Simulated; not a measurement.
```
CELL_PARAMETERS angstrom
4.54972 0.00000 0.00000
-2.27486 3.94017 0.00000
0.00000 0.00000 20.90146
ATOMIC_POSITIONS crystal
Ta 0.00000 0.00000 0.85991
Ta 0.66667 0.33333 0.19324
Ta 0.33333 0.66667 0.52657
Ta 0.66667 0.33333 0.47343
Ta 0.33333 0.66667 0.80676
Ta 0.00000 0.00000 0.14009
Ta 0.66667 0.33333 0.33333
Ta 0.33333 0.66667 0.66667
Ta 0.00000 0.00000 0.00000
Be 0.33891 0.16946 0.58563
Be 0.00558 0.50279 0.91896
Be 0.67224 0.83612 0.25230
Be 0.83054 0.66109 0.58563
Be 0.49721 0.99442 0.91896
Be 0.16388 0.32776 0.25230
Be 0.83054 0.16946 0.58563
Be 0.49721 0.50279 0.91896
Be 0.16388 0.83612 0.25230
Be 0.32776 0.16388 0.74770
Be 0.99442 0.49721 0.08104
Be 0.66109 0.83054 0.41437
Be 0.83612 0.67224 0.74770
Be 0.50279 0.00558 0.08104
Be 0.16946 0.33891 0.41437
Be 0.83612 0.16388 0.74770
Be 0.50279 0.49721 0.08104
Be 0.16946 0.83054 0.41437
Be 0.66667 0.33333 0.99891
Be 0.00000 0.00000 0.66558
Be 0.33333 0.66667 0.33224
Be 0.66667 0.33333 0.66776
Be 0.00000 0.00000 0.33442
Be 0.33333 0.66667 0.00109
Be 0.66667 0.33333 0.83333
Be 0.00000 0.00000 0.50000
Be 0.33333 0.66667 0.16667
```

Space group R-3m. Spin-orbit coupling, left out here, splits and shifts the levels of such heavy elements, by tenths of an eV up to several eV. The cell comes from a database of computed structures, not from a measurement.

Theory: DFT PBE, scalar-relativistic, plane waves, PAW.

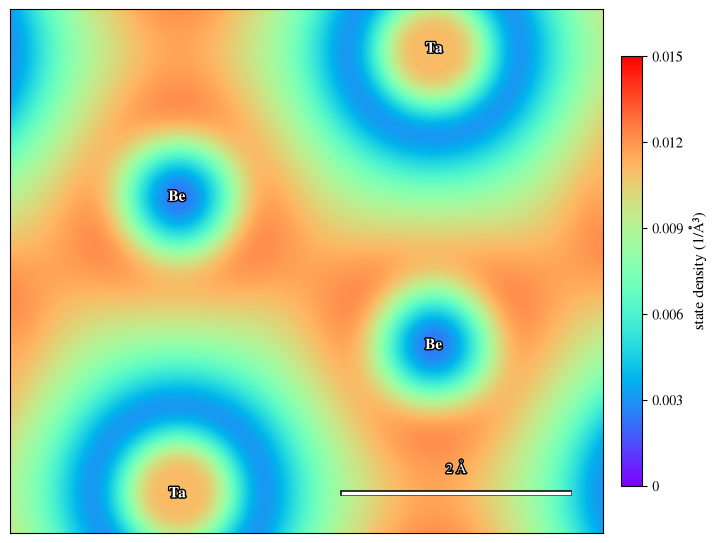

TaBe$_{3}$. Density of the Kohn–Sham states from −9.4 to −6.3 eV about the Fermi level (the lower third of the occupied valence band), scaled to one electron a cell: a map on the (001) plane of the conventional cell.

Core electrons are frozen (PAW), so the fields are smoothed inside the atomic spheres.

### Describe these states.

Löwdin projections on the PAW files' atomic orbitals give Be 2s (70 %), Ta 6s (20 %) and Ta 5d (10 %).
In space (atomic cells sized by Bader volumes) the density divides as Be about 70 % and Ta about 30 %.

Of two timed runs behind this (inputs of 12 atoms), the shorter needed 42 s of wall time and the longer 2.1 min, on 4 threads of Arm Neoverse N1. Launch command: `dft run input.yaml --threads 4 --pin off --max-ram 8192MiB --backend cpu --events-out ev --progress --plain --runs-dir out`. The hosts were shared with other jobs. The program was a development build.
